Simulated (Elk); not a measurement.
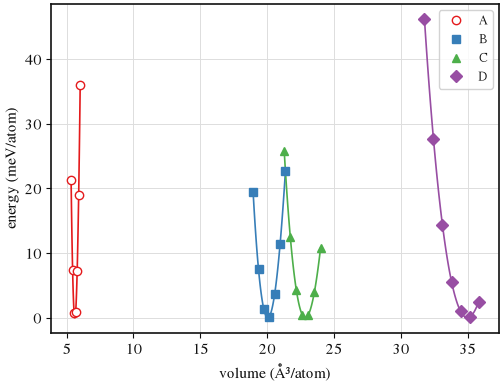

The plot gives the computed energy against volume, with one curve for each element, for C, Ge, Si and Sn (all in space group Fd-3m (No. 227)). The labels are replaced by letters.

Method: all-electron LAPW DFT, no spin polarisation; energies at scaled volumes of the given cell, shape and fractions fixed, counted from the fit's minimum, third-order Birch-Murnaghan fit (Elk 11.2.3 (patched build)). Level: PBEsol.

- occupations: Fermi–Dirac
- smearing width: 0.05 eV
- potentials: APW+lo converged

### Which letter stands for which compound?

A: C; B: Si; C: Ge; D: Sn.

Time and hardware: 4 timed runs behind this (inputs of 2 atoms) needed 4.8 to 11 min of wall time each, on 2 threads of Arm Neoverse V1 or Arm Neoverse V2. The hosts were shared with other jobs.
